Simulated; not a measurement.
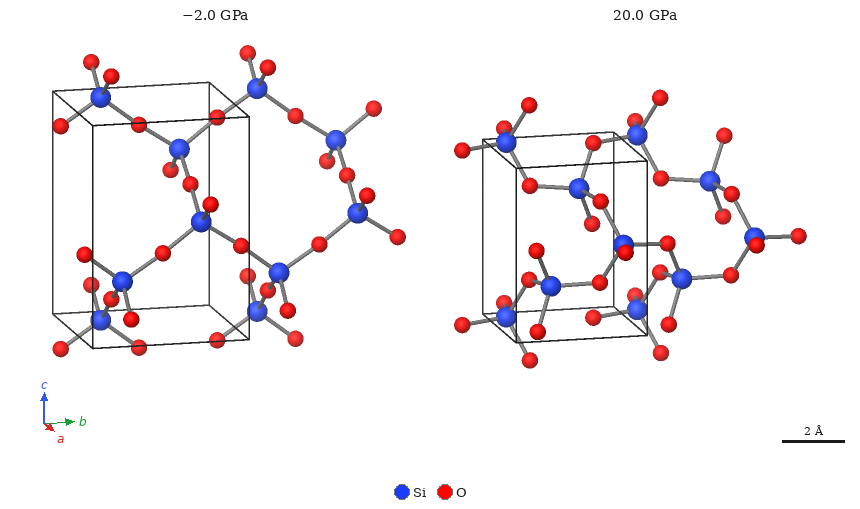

Solid SiO$_{2}$ (set up in P4_32_12), relaxed (cell and atoms) at several target pressures. The picture shows the first and the last member. Style: ball-and-stick. Shown: the cell of the calculation, repeated 1 × 2 × 1 with one cell outlined, slightly off an axis.

Computed with an electronic-structure code: DFT LDA, scalar-relativistic, plane waves, PAW. (plane-wave cutoff 420 eV; k-point mesh 6 × 6 × 4; occupations gaussian; smearing width 0.02 eV; no spin polarisation; cell and atoms relaxed; force threshold 0.008 eV/Å)

| pressure (GPa) | volume (Å³/atom) | a (Å) | c (Å) | band gap (eV) |
| --- | --- | --- | --- | --- |
| −2.0 | 16.916 | 5.236 | 7.403 | 5.30 |
| 0.0 | 14.035 | 4.948 | 6.878 | 5.55 |
| 2.0 | ? | ? | ? | ? |
| 5.0 | 11.225 | 4.640 | 6.256 | 5.89 |
| 10.0 | 10.277 | 4.526 | 6.020 | 5.98 |
| 20.0 | 9.286 | 4.383 | 5.800 | 5.99 |

Q: One row is withheld. What does the calculation give there?

A: Murnaghan's form V = V₀(1 + B′P/B₀)^(−1/B′), with V₀ = 14.035 Å³ from the row at zero pressure, fits the other rows with B₀ = 15.6 GPa and B′ = 4.39 (largest miss 0.265 Å³). At 2.0 GPa it gives 14.035 × (1 + 4.39 × 2.0/15.6)^(−1/4.39) = 12.678 Å³ per atom. One smooth curve fits the rows poorly, so the structure changes its way of compressing along the series. The calculation gives 12.342 Å³/atom (a = 4.767 Å, c = 6.517 Å). The estimate is 0.336 Å³/atom too high. For the gap a parabola through the rows −2.0, 0.0, 5.0 gives 5.73 eV, and the calculation 5.76 eV (semilocal gaps, lower than measured ones as a rule). From the first member to the last: Si–Si 3.207 → 2.788 Å, O–Si 1.605 → 1.594 Å.

The whole series:

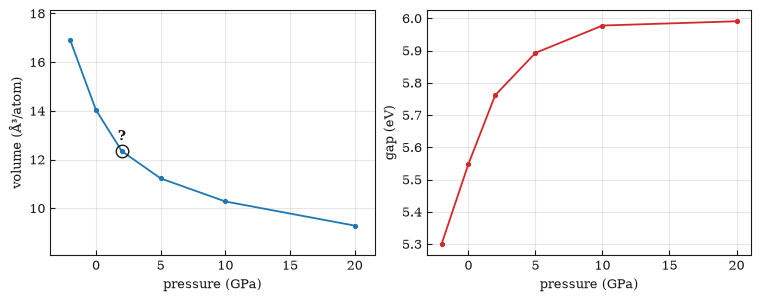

Whether another phase lies lower wasn't checked.

Cost: 6 of the runs behind this (inputs of 12 atoms) took 64 s to 4.9 min of wall time each (median 90 s), on 2 threads of Arm Neoverse V1 or Intel Xeon 6975P-C (Granite Rapids). Among them: LDA cell relaxation, 64 s. Launch command: `dft run input.yaml --threads 2 --pin off --max-ram 5120MiB --backend cpu --events-out ev --progress --plain --runs-dir out`. The hosts were shared with other jobs. The program was a development build.
